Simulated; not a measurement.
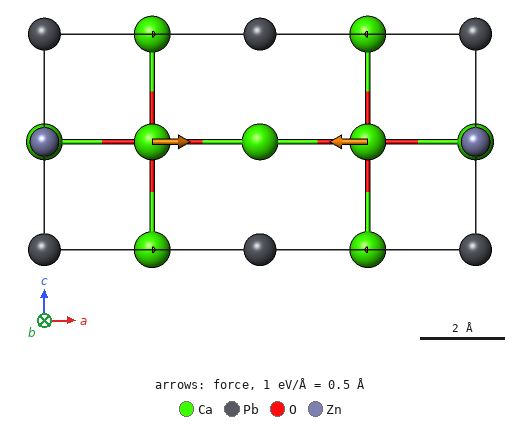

Starting geometry of a crystal of Ca$_{6}$ZnPb$_{2}$O$_{2}$ (set up in Pmmm) (coarse preliminary run) with the computed forces as orange arrows. Style: ball-and-stick. Shown: the cell of the calculation, along the b axis.

Case: 1 Zn put on empty site 1 of 2 host cells, relaxed.

Level of theory: DFT PBE+D3(BJ), scalar-relativistic, plane waves, PAW.

Input
```yaml
crystal:
  lattice:
    - [10.3373332851, 0.0, 0.0]
    - [0.0, 5.1686666426, 0.0]
    - [0.0, 0.0, 5.1686666426]
  atoms:
    - { symbol: Ca, position: [0.5, 0.5, 0.5] }
    - { symbol: Ca, position: [0.0, 0.5, 0.5] }
    - { symbol: Ca, position: [0.25, 0.0, 0.5] }
    - { symbol: Ca, position: [0.75, 0.0, 0.5] }
    - { symbol: Ca, position: [0.25, 0.5, 0.0] }
    - { symbol: Ca, position: [0.75, 0.5, 0.0] }
    - { symbol: Pb, position: [0.0, 0.0, 0.0] }
    - { symbol: Pb, position: [0.5, 0.0, 0.0] }
    - { symbol: O, position: [0.25, 0.5, 0.5] }
    - { symbol: O, position: [0.75, 0.5, 0.5] }
    - { symbol: Zn, position: [0.0, 0.0, 0.5] }
basis:
  ecutwfc: 420
kpoints:
  mp_grid: { grid: [2, 4, 4] }
hamiltonian:
  xc: pbe
  dispersion: d3bj
scf:
  occupations: { method: gaussian, width: 0.1 }
output:
  forces: true
  stress: true
  eigenvalues: true
relax:
  adjacent_minimum: "off"
  f_tol: 0.0325
  max_steps: 70
  cell: { stress_tol: 0.24 }
```

Command:
```bash
dft run input.yaml --threads 2 --pin off --max-ram 5120MiB --backend cpu --events-out ev --progress --plain --runs-dir out
```

Q: Is this structure relaxed? If not, where do the atoms go?

A: It isn't relaxed: the largest force vector, on Ca atoms, is 1.86 eV/Å. The atoms end up moving mostly along the starting forces (cosine between the two patterns 0.96). Over 5 accepted moves (6 points after the start) the energy falls by 89.3 meV per atom. Largest force component: 1.9 eV/Å at the start, 0.0059 eV/Å at the end. The pressure goes from −2.42 to −0.04 GPa. The SCF was repeated once at an unchanged geometry on a basis and grid sized afresh for the cell, which shifted the energy by 0.7 meV per atom at most. The largest moves relative to the cell, 0.34 Å, are those of Ca3 and Ca4. Ca4 goes along −a. Largest moves by element: Ca 0.34 Å, O 0.15 Å. Pb and Zn stay in place. Cell: a 10.337 → 9.878 Å (−4.4 %), b 5.169 → 5.224 Å (+1.1 %), c 5.169 → 4.980 Å (−3.6 %). Volume −6.9 %. Some distances before and after: Ca1–Ca3 3.655 → 3.368 Å, Ca1–O10 2.584 → 2.316 Å, Ca3–Zn11 2.584 → 2.813 Å, Ca1–Ca5 3.655 → 3.486 Å. Bond angles that change, for instance: O9–Ca3–O9 180.0° → 171.7°, Ca3–O9–Ca3 180.0° → 171.7°, Ca5–O9–Ca5 180.0° → 174.3°. The space group stays Pmmm (No. 47).

Cost: the PBE+D3(BJ) cell relaxation behind this (11 atoms in its input) needed 90 s (wall time) on 2 threads of Intel Xeon Platinum 8375C (Ice Lake), with a peak memory of 0.81 GiB. The machine was shared, so the time is rough. The program was a development build.
